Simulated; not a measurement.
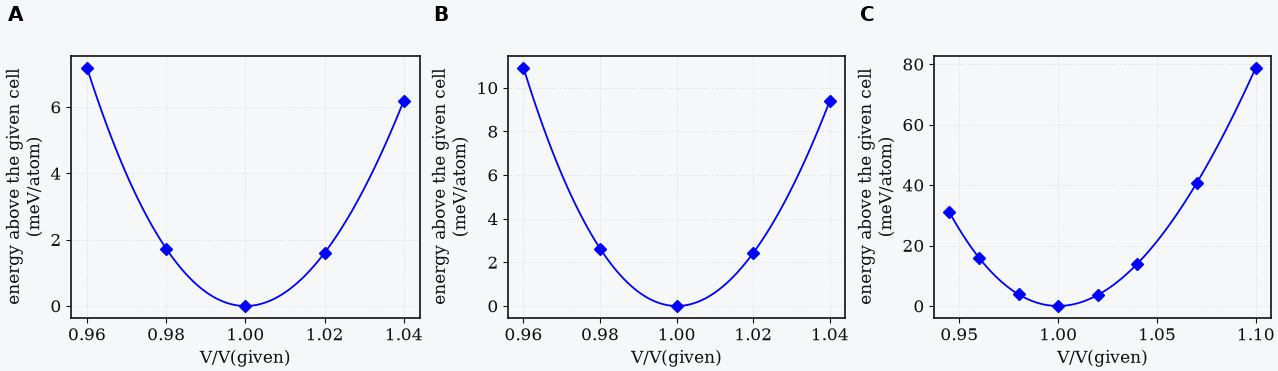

Each panel shows the energy above the given cell against V/V(given) for one of these solids: GaN, P6_3mc (No. 186), 11.8 Å³/atom; NbP, I4_1md (No. 109), 16.0 Å³/atom; ZnSe, F-43m (No. 216), 23.6 Å³/atom.

Computed with an electronic-structure code: plane-wave density functional theory, PAW datasets, Gaussian smearing 0.05 eV: equation of state, the given cell scaled in volume with shape and atoms relaxed at each volume (as far as symmetry leaves them free); third-order Birch-Murnaghan fit. Level: PBE, no spin polarisation.

**Which panel belongs to which solid?**

A is ZnSe (energy above the given cell from 0.00 meV/atom to 7.19 meV/atom, V0 23.55 Å³/atom, B0 56.7 GPa); B is GaN (energy above the given cell from 0.00 meV/atom to 10.92 meV/atom, V0 11.76 Å³/atom, B0 172 GPa); C is NbP (energy above the given cell from 0.00 meV/atom to 78.85 meV/atom, V0 16 Å³/atom, B0 186 GPa).

Timing: 18 of the runs behind this (inputs of 2 to 4 atoms) took 1 to 75 s of wall time each (median 17 s), on 4 threads of Arm Neoverse V1 or Arm Neoverse V2. The hosts were shared with other jobs. The program was a development build.
